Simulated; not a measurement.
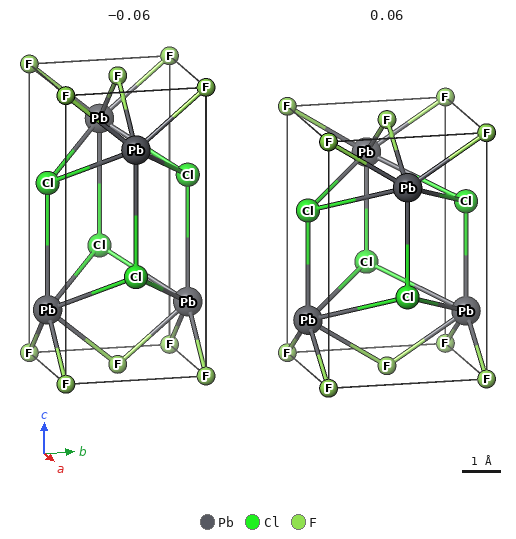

Solid PbClF (set up in P4/nmm), under biaxial strain in the a–b plane (c and atoms relaxed), with energies (extrapolated to zero smearing) counted from the relaxed crystal, which is the row at zero. The picture shows the first and the last member. The picture is a ball-and-stick view of the cell of the calculation, seen slightly off an axis.

Computed with an electronic-structure code: DFT PBE+D3(BJ), scalar-relativistic, plane waves, PAW. Set-up: plane-wave cutoff 420 eV; k-point mesh 6 × 6 × 4; occupations gaussian; smearing width 0.02 eV; no spin polarisation; force threshold 0.008 eV/Å.

| strain | energy (meV/atom) | a (Å) | c (Å) | band gap (eV) |
| --- | --- | --- | --- | --- |
| −0.06 | 38.83 | 3.865 | 7.908 | 3.30 |
| −0.04 | 16.61 | 3.947 | 7.652 | 3.36 |
| −0.02 | 3.99 | 4.030 | 7.438 | 3.45 |
| 0.0 | 0.00 | 4.112 | 7.249 | 3.52 |
| 0.02 | 3.32 | 4.194 | 7.078 | 3.52 |
| 0.04 | ? | ? | ? | ? |
| 0.06 | 25.58 | 4.359 | 6.748 | 3.52 |

Fill in the missing row.

Answer. A parabola through three neighbouring rows (0.0, 0.02, 0.06) gives, with Lagrange weights, (−0.3333)(0.00) + (1.0000)(3.32) + (0.3333)(25.58) = 11.85 meV/atom. The calculation gives 12.36 meV/atom (a = 4.276 Å, c = 6.912 Å). The estimate is 0.51 meV/atom too low. For the gap a parabola through the rows 0.0, 0.02, 0.06 gives 3.52 eV, and the calculation 3.52 eV (semilocal gaps, lower than measured ones as a rule). From the first member to the last: Cl–Pb 3.477 → 3.002 Å, Cl–Pb 2.994 → 3.236 Å, F–Pb 2.512 → 2.580 Å.

The whole series:

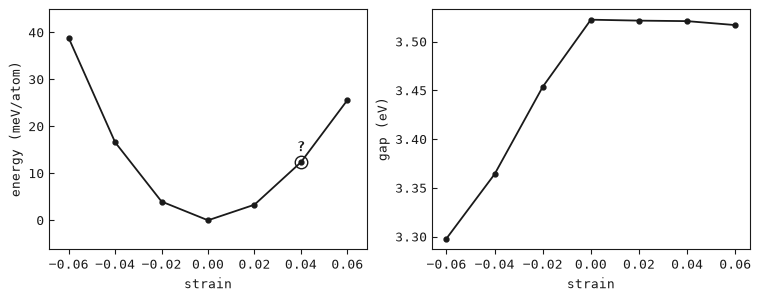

Wall-clock times with 6 atoms in the input, where recorded: PBE+D3(BJ) single point, 5.6 s; PBE+D3(BJ) cell relaxation (6 runs), 46 to 73 s each. They ran on one thread of Arm Neoverse V2. Launch command: `dft run input.yaml --threads 1 --pin off --max-ram 2560MiB --backend cpu --events-out ev --progress --plain --runs-dir out`. This isn't a like-for-like benchmark. The hosts were shared, so the times are rough. The program was a development build.
